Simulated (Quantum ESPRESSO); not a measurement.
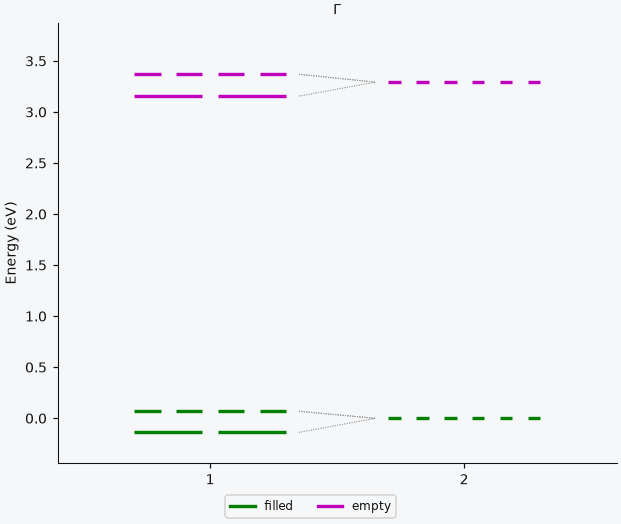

Levels at Γ, each bar one state with spin counted. Zero is the valence top without spin-orbit coupling, and the two sets are aligned on the mean of the six top valence states at Γ.

System: zincblende BAs, space group F-43m, 2 atoms in the primitive cell; cubic a = 4.777 Å. Run without spin-orbit coupling: PBE, PseudoDojo 0.4.1 SR PBE standard, 10×10×10 k mesh, 1143 eV cutoff, Fermi-Dirac smearing of 0.05 eV (Quantum ESPRESSO 7.5). Run with it: PBE, PseudoDojo 0.4 FR PBE standard, 10×10×10 k mesh, 1143 eV cutoff, Fermi-Dirac smearing of 0.05 eV (Quantum ESPRESSO 7.5). Neither carries moments.

Which column includes spin-orbit coupling?

Answer. Column 1: it splits levels that are degenerate in column 2.

How does spin-orbit coupling split the valence top at Γ?

Answer. The threefold valence top at Γ (six states with spin) splits into a fourfold level on top and a twofold one 0.21 eV below it, the split-off level.

What happens to the direct gaps?

Answer. The vertical gap goes from 3.29 to 3.09 eV at Γ. The lowest empty level at Γ is threefold itself and splits by 0.21 eV.

And the smallest gap over all k points computed?

Answer. It narrows from 1.20 eV (valence top at Γ, conduction bottom at (0, 0.4, 0.4) in reduced coordinates) to 1.13 eV.

The two runs use different potential files, which adds a little to the differences. LDA, GGA and most meta-GGA functionals understate gaps.

Wall time of the runs with 2 atoms in the input: PBE band structure, 40 s; PBE band structure with spin-orbit coupling, 3.7 min. They ran on one thread of Arm Neoverse V2. The times give a sense of scale, and aren't a controlled comparison. The hosts were shared, so the times are rough.
